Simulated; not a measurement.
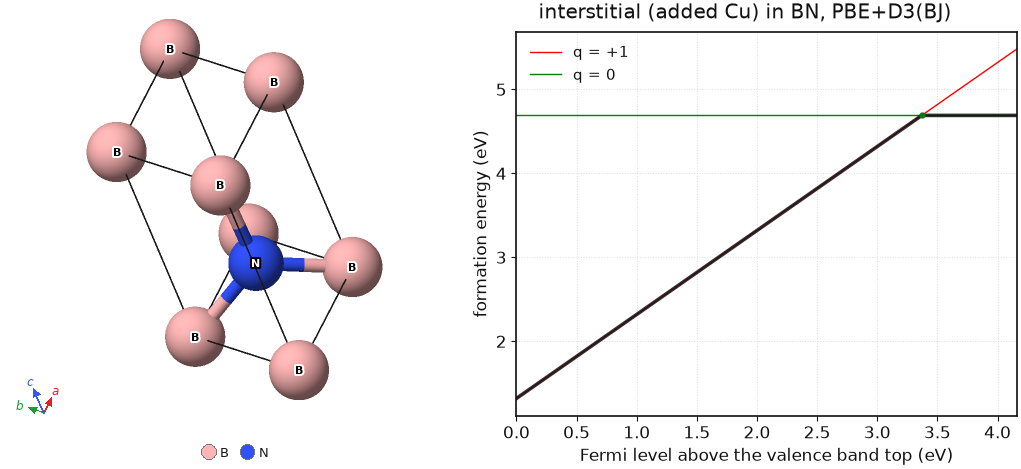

Calculation: charge states of a point defect in a periodic supercell, each relaxed, energies over the elements' standard states with the Fermi level at the host's valence band top, point-charge and potential alignment terms added, no band filling term, levels over that top; plane waves with PAW datasets; energies extrapolated to zero smearing. Level: PBE with D3(BJ), allowed.

host atoms in supercell 32; wave cutoff 420 eV; k mesh 2×2×2; occupations Gaussian; smearing width 0.01 eV; k shift (0.5, 0.5, 0.5) (mesh steps); start displacement 0.06 Å; defect kind interstitial; added element Cu; defect place (0.4375, 0.5, 0.625) (fraction of the host cell vector); host gap 4.161 eV; static dielectric xx yy zz (6.6, 6.6, 3.09).

The given structure:
```xyz
2
Lattice="1.2531 0.7235 3.2949 -1.2531 0.7235 3.2949 0.0000 -1.4469 3.2949" Properties=species:S:1:pos:R:3 pbc="T T T"
B     0.0000    0.0001    9.8817
N     0.0000    0.0000    3.2886
```

**Figure.** Formation energy of each charge state against the Fermi level for interstitial (added Cu) in BN. The thick line follows the lowest charge state; the axis spans the host's computed gap. The cell is drawn beside the plot.

The stable charge changes at 3.37 eV (+1/0) above the valence band top. Of the charges run, the lowest is +1 at the valence band top, +1 at mid-gap and 0 at the conduction band bottom, 4.16 eV higher. With the Fermi level at mid-gap the formation energy is 3.4 eV against the elements' standard states.

Keep in mind: a crossing between the sampled k points may be missed; charged cell in a neutralising background; coarse k mesh; random start near the defect, other minima possible; small supercell; starting moments lost.

Wall-clock times: PBE+D3(BJ) single point (32 atoms), 1.3 s on 4 threads of Intel Xeon Platinum 8259CL (Skylake/Cascade Lake); PBE+D3(BJ) relaxation (2 runs, 33 atoms), 3 to 3.8 min each on 4 threads of Arm Neoverse V1. Launch command: `dft run input.yaml --threads 4 --pin off --max-ram 10240MiB --backend cpu --events-out ev --progress --plain --runs-dir out`. This isn't a like-for-like benchmark. The machines were shared, and the program was a development build.
